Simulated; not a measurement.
# Energy of HfO2 along a shift of atoms along one path

System: HfO2 (R3m, 3 atoms in the cell).
Method: DFT PBE, scalar-relativistic, plane waves, PAW, no spin polarisation.

The 6 runs differ only in the geometry, by a shift of atoms along one path in a fixed cell. The shift s is measured from run 4: O3 moves along the Cartesian direction (0.58, 0.58, 0.58), and Hf1 and O2 with it in fixed proportion. The structure derives from an entry of the Crystallography Open Database.

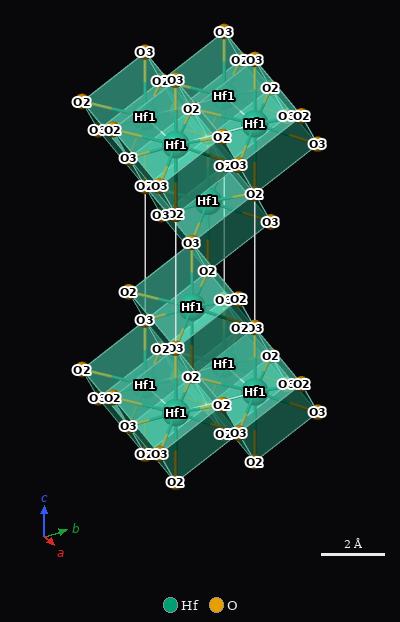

Figure 1. The structure of run 4 (polyhedral view of the cell 3 times as large as that of the calculation, set on its symmetry axes, seen slightly off an axis; polyhedra are completed across the faces of the cell; atoms are numbered from 1 in the order of the input). An atom can appear more than once, as a periodic image.

**Input of run 4**
```yaml
crystal:
  lattice:
    - [0.0, 2.5575, 2.5575]
    - [2.5575, 0.0, 2.5575]
    - [2.5575, 2.5575, 0.0]
  atoms:
    - { symbol: Hf, position: [-0.0015176402, -0.0015176402, -0.0015176402] }
    - { symbol: O, position: [0.2584655465, 0.2584655465, 0.2584655465] }
    - { symbol: O, position: [0.7584655465, 0.7584655465, 0.7584655465] }
basis:
  ecutwfc: 420
kpoints:
  mp_grid: { grid: [8, 8, 8] }
hamiltonian:
  xc: pbe
scf:
  occupations: { method: gaussian, width: 0.05 }
output:
  forces: true
  stress: true
  eigenvalues: true
```

Command:
```bash
dft run input.yaml --threads 2 --pin off --max-ram 5120MiB --backend cpu --events-out ev --progress --plain --runs-dir out
```

Lattice vectors (Å) and fractional positions of run 4:
```
   0.000000    2.557500    2.557500
   2.557500    0.000000    2.557500
   2.557500    2.557500    0.000000
Hf -0.001518 -0.001518 -0.001518
O   0.258466  0.258466  0.258466
O   0.758466  0.758466  0.758466
```

Run 3 differs from it as follows:
```diff
-    - { symbol: Hf, position: [-0.0015176402, -0.0015176402, -0.0015176402] }
-    - { symbol: O, position: [0.2584655465, 0.2584655465, 0.2584655465] }
-    - { symbol: O, position: [0.7584655465, 0.7584655465, 0.7584655465] }
+    - { symbol: Hf, position: [-0.0005058801, -0.0005058801, -0.0005058801] }
+    - { symbol: O, position: [0.2528218488, 0.2528218488, 0.2528218488] }
+    - { symbol: O, position: [0.7528218488, 0.7528218488, 0.7528218488] }
```

**Results, with one run withheld**

| run | shift s of O3 (Å) | free energy per atom, from the lowest run given (meV) | pressure (GPa) | gap on the mesh (eV) | force along the path (eV/Å) |
| --- | --- | --- | --- | --- | --- |
| 1 | −0.2750 | 46.16 | 3.34 | 3.89 | 1.940 |
| 2 | −0.1750 | 4.82 | −1.08 | 3.76 | 0.683 |
| 3 | −0.0500 | ? | ? | ? | ? |
| 4 | 0.0000 | 0.00 | −1.69 | 3.75 | −0.480 |
| 5 | 0.0500 | 11.48 | −0.29 | 3.79 | −0.921 |
| 6 | 0.0750 | 20.30 | 0.71 | 3.82 | −1.204 |

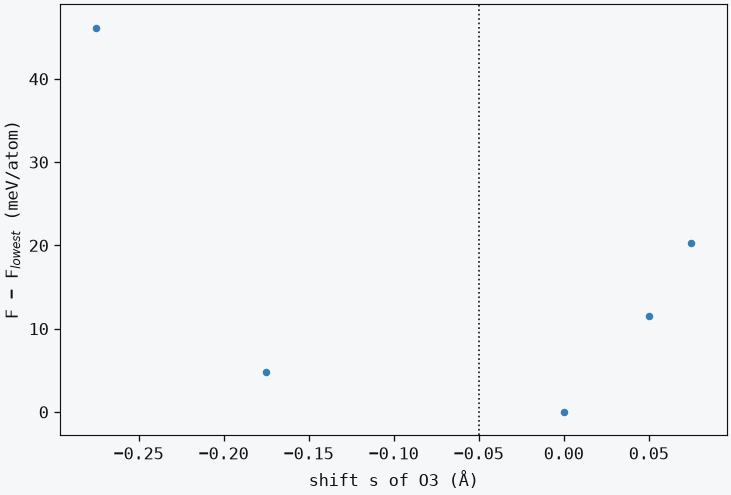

Figure 2. Free energy per atom of the runs given; the dotted line marks run 3.

Estimate the energy of run 3 from the others.

A cubic polynomial in the coordinate, fitted to the 5 runs given, misses them by at most 0.46 meV per atom. With x = s + 0.0650, it reads F = −7.4711 + 32.359 x + 1251.5 x² − 563.83 x³ (meV per atom). At run 3 it gives −6.71 meV per atom, and the run itself gives −5.13. The slope of the fit gives a force −dF/ds of −0.209 eV/Å along the path (summed over the atoms that move), and the printed forces give −0.148 eV/Å. The fit has its minimum at s = −0.0778 Å. The fit misses that run by 1.58 meV per atom. The gap on the mesh lies between 3.72 eV (run 3) and 3.89 eV (run 1); run 3 has 3.72 eV. These are gaps of this functional on this mesh, which can miss the band edges; they aren't the measured gap.

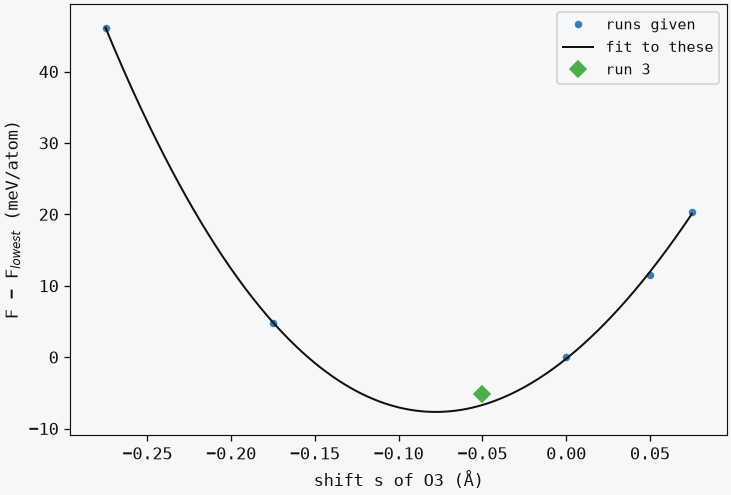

Figure 3. The fit and the withheld run.

**Output, shortened to warnings, some set-up lines, iterations and results (run 3)**
```
Basis set: ecut = 420 eV, 645 PW (Γ), exchange–correlation on 50×50×50 points (8 copies of the dense FFT grid, shifted against one another)
Symmetry: 6 space group operations
k-points: 65 of 512 (time reversal used)
Initial density: superposition of atomic densities (neutral atoms: chi_scale 0, normalization atom), corrected by the library's trained network
[...]
SCF iter   1: F=—  HF=-16861.404485 eV  |F-HF|=—  |Δ(HF+E_count)|=         —  Δρ=2.41e-3  dr2=1.39e-3  ethr=1.77e-3  ⟨swp⟩=4.5  Hψ=5478  notcnv=0
SCF iter   2: F=—  HF=-16861.405414 eV  |F-HF|=—  |Δ(HF+E_count)|=   9.30e-4  Δρ=1.82e-3  dr2=8.05e-4  ethr=3.66e-6  ⟨swp⟩=2.0  Hψ=3120  notcnv=0
SCF iter   3: F=—  HF=-16861.405308 eV  |F-HF|=—  |Δ(HF+E_count)|=   1.06e-4  Δρ=6.79e-4  dr2=5.80e-5  ethr=2.12e-6  ⟨swp⟩=2.0  Hψ=2158  notcnv=0
SCF iter   4: F=—  HF=-16861.405584 eV  |F-HF|=—  |Δ(HF+E_count)|=   2.76e-4  Δρ=1.20e-4  dr2=4.02e-6  ethr=1.53e-7  ⟨swp⟩=2.0  Hψ=2666  notcnv=0
SCF iter   5: F=—  HF=-16861.405583 eV  |F-HF|=—  |Δ(HF+E_count)|=   6.92e-7  Δρ=5.45e-5  dr2=6.53e-7  ethr=1.06e-8  ⟨swp⟩=2.4  Hψ=2233  notcnv=0
SCF iter   6: F=-16861.405583 eV  HF=-16861.405583 eV  |F-HF|=6.40e-8  |Δ(HF+E_count)|=   8.76e-8  Δρ=1.25e-5  dr2=2.79e-8  ethr=2.63e-10  ⟨swp⟩=3.3  Hψ=6841  notcnv=0
SCF 1 converged in 6 iterations: F = -16861.405583 eV  dr2 = 2.79e-8
SCF converged after 6 iterations
Free energy (F): -16861.405583 eV
Harris-Foulkes:  -16861.405583 eV  (|F-HF|=6.40e-8)
Internal energy: -16861.405583 eV  (E = F + TS)
E sigma→0 (E₀):  -16861.405583 eV
Fermi energy:    17.386229 eV
--- Per-component energies (eV) ---
  E_band       = 31.864172
  E_kinetic    = 769.862774
  E_local      = -5812.303468  (includes V_loc(G=0)·N_el)
  E_nonlocal   = -1147.589289
  E_hartree    = 2660.003291
  E_xc         = -447.333583
  E_vxc        = -454.261824  (∫ρ·V_xc dr)
  E_paw        = -7242.187621  (= ΣΔE_a)
  E_vpaw       = 1356.148466  (= ΣTr[D̂ρ^β])
  E_aug_tail   = 0.004956  (compensation charges beyond the density's cutoff)
  E_ewald      = -5641.862641
  E_smearing   = -0.000000  (= −TS)
  E_closure    = 0.000000  (closes the sum)
  Σ components = -16861.405583   (vs F -16861.405583, Δ=0.00e0)
--- Forces (eV/Å), atoms counted from 1 ---
  atom   1  Hf     0.07219011     0.07219011     0.07219011
  atom   2  O     -0.03029738    -0.03029738    -0.03029738
  atom   3  O     -0.04204486    -0.04204486    -0.04204486
  max |Σ_I F_I| component: 1.52e-4 eV/Å
--- Stress (GPa, compression-positive) ---
       -2.377237       0.048601       0.048601
        0.048601      -2.377237       0.048601
        0.048601       0.048601      -2.377237
  P = ⅓ Tr σ = -2.3772 GPa (-23.772 kbar)
```

Notes: Spin–orbit coupling is left out, which matters for Hf.

Timing: 6 timed runs behind this (PBE single point; inputs of 3 atoms) took 1.2 to 1.3 s of wall time each (median 1.3 s), on 2 threads of Intel Xeon 6975P-C (Granite Rapids). The hosts were shared, and the program was a development build.
